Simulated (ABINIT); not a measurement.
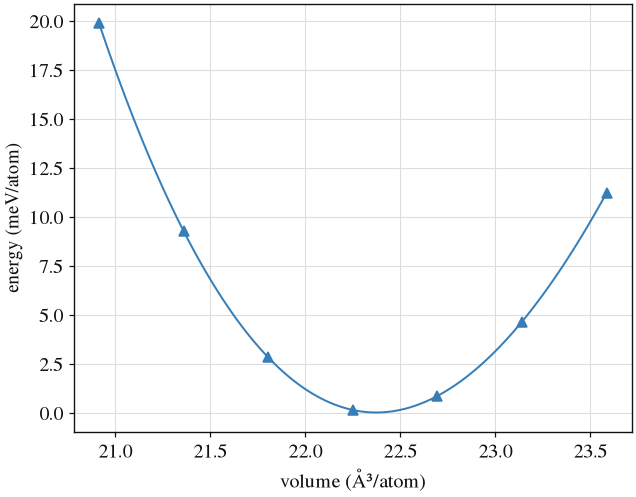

Plotted: energy against volume for CaSi₂, space group P-3m1 (No. 164).

Starting cell:
```
Ca Si
1.0
     3.85000    0.00000    0.00000
    -1.92500    3.33420    0.00000
     0.00000    0.00000    5.20000
Ca Si
1 2
Direct
  0.00000 0.00000 0.00000
  0.66667 0.33333 0.60000
  0.33333 0.66667 0.40000
```

Calculation (ABINIT 10.8.3): plane-wave DFT, no spin polarisation; energies at scaled volumes of the given cell, shape and fractions fixed, counted from the fit's minimum, third-order Birch-Murnaghan fit. Level: RPBE.

k mesh 8×8×5; occupations Fermi–Dirac; smearing width 0.05 eV; potentials JTH PAW PBE v2.0; wave cutoff 517 eV; program settings ecut fine grid 1034.03 eV.

This calculation gives: equilibrium volume 22.37 Å³/atom and bulk modulus 59.8 GPa.

Now the level changes from RPBE to PBEsol. The second calculation uses wave cutoff 326.5366 eV. What happens?

The equilibrium volume falls from 22.37 to 21.18 Å³/atom (−5.3 %) and the bulk modulus rises from 59.8 to 68.1 GPa (+14 %).

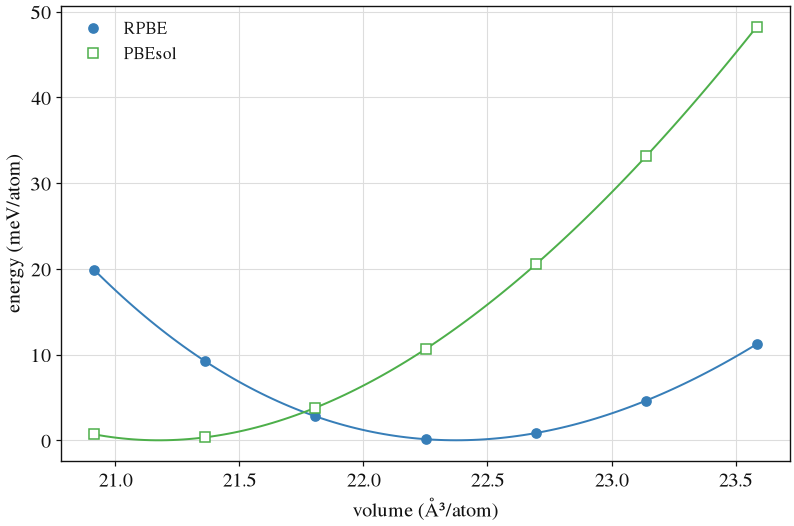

The two results together.

For RPBE, limits of the calculation: pressures at fixed basis lie under the slope of the energies; the atomic fractions, and in a volume scan the shape, are frozen while scaling, which makes layered, chain and framework solids too stiff.

For PBEsol, limits of the calculation: pressures at fixed basis lie under the slope of the energies; the cutoff is too low for a sound stress, which is left out; the atomic fractions, and in a volume scan the shape, are frozen while scaling, which makes layered, chain and framework solids too stiff.

V0 and the bulk modulus come from third-order Birch–Murnaghan fits.

Wall-clock times with 3 atoms in the input: PBEsol equation of state, 1.7 min; RPBE equation of state, 2.7 min. They ran on one thread of Arm Neoverse V2. Launch command: `abinit run.abi > log 2>&1`. The times give a sense of scale, and aren't a controlled comparison. The hosts were shared with other jobs, which can slow a run.
